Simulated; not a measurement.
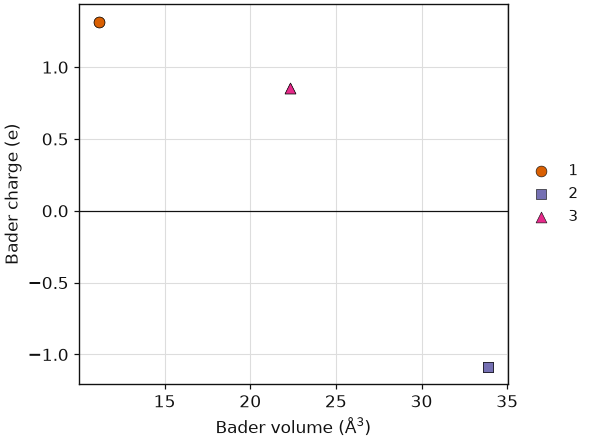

Bader charges of the atoms (positive: electrons lost), against the volumes of their basins.

The material is KFeS2, space group C2/c (No. 15), 8 atoms in the cell, a database entry, rescaled; a = 6.70 Å, b = 6.70 Å, c = 5.44 Å, α = 78.30°, β = 78.30°, γ = 115.99°.

Method: DFT with r2SCAN, PAW plane waves, Ueff = 4.69 eV on Fe d, spin-polarised, 3×3×4 k mesh, 500 eV cutoff.

### Which number is which element?

1 is Fe; 2 is S; 3 is K. The Bader charges are Fe +1.32 e, K +0.85 e and S −1.08 e.

This magnetic state lies 103 meV an atom above the lowest one found.

The run behind this (8 atoms in its input) needed 2.1 min on one thread (processor not recorded). The program was a development build.
